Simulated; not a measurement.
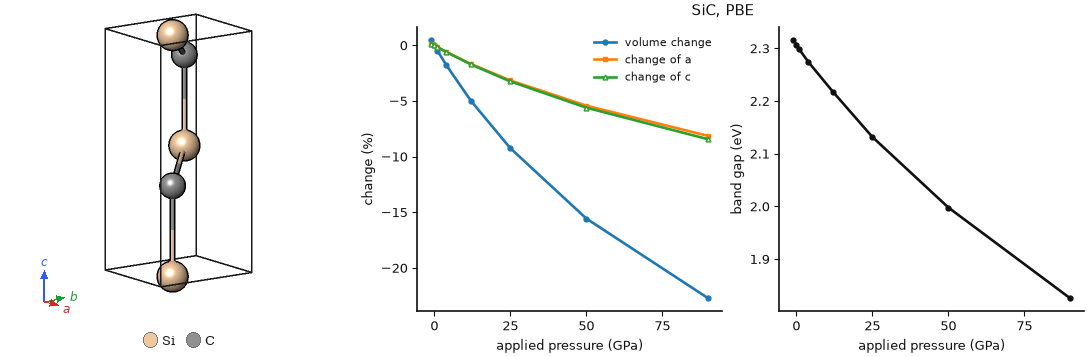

The plot gives the computed volume change, band gap, change of a and change of c against applied pressure for SiC, space group P6_3mc (No. 186). The conventional cell is drawn beside the plot.

Cell as given: a = 3.092 Å, b = 3.092 Å, c = 5.074 Å, α = 90.00°, β = 90.00°, γ = 120.00°; 4 atoms.

How it was computed, with an electronic-structure code: volume, enthalpy and cell of a crystal along a series of hydrostatic pressures at zero temperature, keeping its symmetry; changes are against the given cell; the k mesh follows the cell and the gap; plane waves with PAW datasets, Γ-centred k mesh. Level: PBE, no spin polarisation.

wave cutoff 420 eV; occupations Gaussian; k mesh at zero pressure 12×12×6; smearing width at zero pressure 0.02 eV.

The change of b equals the change of a.

**How does the volume change vary with applied pressure?**

It falls from 0.48 % at applied pressure −1 GPa to −22.71 % at 90 GPa.

**Does the gap close anywhere in the range?**

It stays open and runs from 2.316 eV at applied pressure −1 GPa to 1.826 eV at 90 GPa.

**How does the change of a vary with applied pressure?**

It falls from 0.16 % at applied pressure −1 GPa to −8.13 % at 90 GPa.

Note: far from the equilibrium volume.

Cost: 8 timed runs behind this (inputs of 4 atoms) needed 7.4 to 28 s of wall time each (median 12 s), on one thread of Arm Neoverse V2 or Intel Xeon 6975P-C (Granite Rapids). Among them: PBE cell relaxation, 28 s. The hosts were shared, so the times are rough. The program was a development build.
